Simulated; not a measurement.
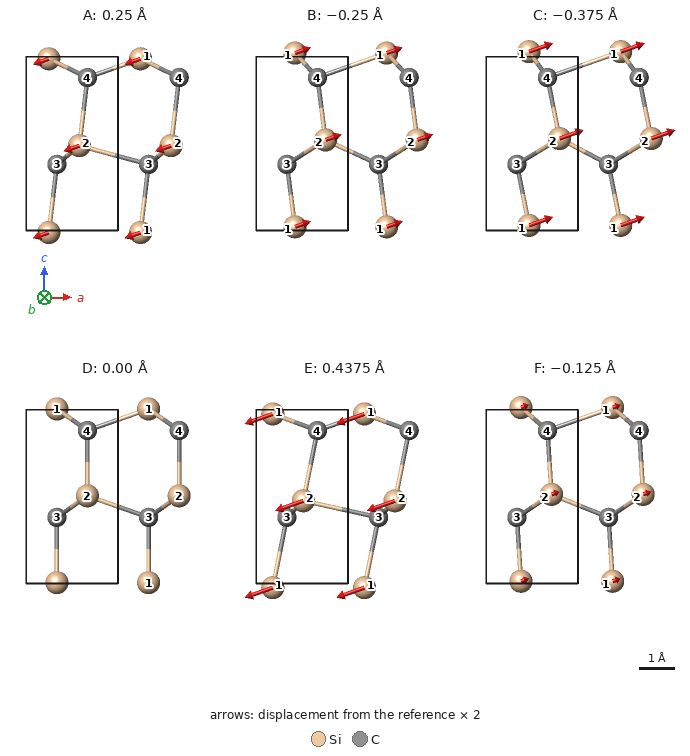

Energy scan for a crystal of SiC (P6_3mc), in which the whole Si sublattice is shifted rigidly, towards the nearest copy of atom 4 (C) at 1.893 Å, all else fixed. Style: ball-and-stick. Shown: the cell of the calculation, repeated 2 × 2 × 1 with one cell outlined, along the b axis. Red arrows: displacements from the reference.

Level of theory: DFT PBE, scalar-relativistic, plane waves, PAW. (plane-wave cutoff 420 eV; k-point mesh 12 × 12 × 6; occupations gaussian; smearing width 0.05 eV; no spin polarisation). Energies (free energies at the smearing named) are counted from the relaxed crystal.

Rank the frames from lowest to highest energy.

Lowest first: D (the displacement 0.00 Å, 0.00 eV/cell), F (the displacement −0.125 Å, 0.27 eV/cell), B (the displacement −0.25 Å, 1.01 eV/cell), A (the displacement 0.25 Å, 1.35 eV/cell), C (the displacement −0.375 Å, 2.13 eV/cell), E (the displacement 0.4375 Å, 4.74 eV/cell). Over the whole scan: of the computed points the lowest is at the displacement 0.00 Å, 0.00 eV/cell. The curvature at zero is about 38 eV/Å² per cell. The well is lopsided: at ±0.5000 Å the energy is 1.8 times higher on the positive side. At the highest point the shortest interatomic distance is 1.39 Å, against 1.89 Å in the reference. The distortion takes the space group from P6_3mc to Cm.

Time and hardware: 10 of the runs behind this (PBE single point; inputs of 4 atoms) needed 5.4 to 20 s of wall time each (median 16 s), on one thread of Intel Xeon Platinum 8259CL (Skylake/Cascade Lake). Launch command: `dft run input.yaml --threads 1 --pin off --max-ram 2560MiB --backend cpu --events-out ev --progress --plain --runs-dir out`. The hosts were shared with other jobs. The program was a development build.
